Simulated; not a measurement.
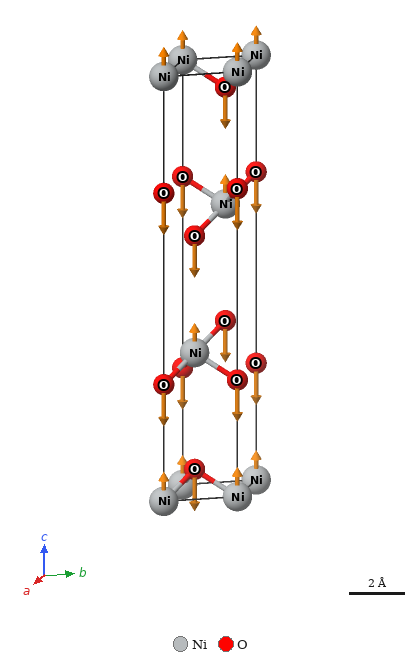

One vibrational mode of crystalline NiO$_{2}$ at the zone centre. Displacements are drawn as orange arrows; their common scale and sign are arbitrary. Style: ball-and-stick. Shown: the conventional cell (3 times the calculation's cell), slightly off an axis. Lengths and directions refer to the drawn axes.

These are results of DFT PBE, scalar-relativistic, plane waves, PAW, not measurements. Set-up: plane-wave cutoff 420 eV; k-point mesh 12 × 12 × 12; occupations fixed; no spin polarisation.

Frequencies are those without the non-analytic (LO–TO) term.

Question: Give the symmetry, activity and frequency of this mode.

Answer: This is the A₂u mode at 634 cm⁻¹, the highest optical level, infrared-active by symmetry. The O sublattice moves against the Ni sublattice, along c; the kinetic energy is shared as O 65 %, Ni 35 %. Its infrared intensity is 0.21 (D/Å)²/amu.

Limits of the set-up: an element that often carries a moment was run without spin polarisation.

Cost: the PBE phonon run behind this took 8.5 min (wall time) on one thread of Arm Neoverse V2, with a peak memory of 1.5 GiB. Launch command: `dft run input.yaml --threads 1 --pin off --max-ram 2560MiB --backend cpu --events-out ev --progress --plain --runs-dir out`. The host was shared with other jobs. The program was a development build.
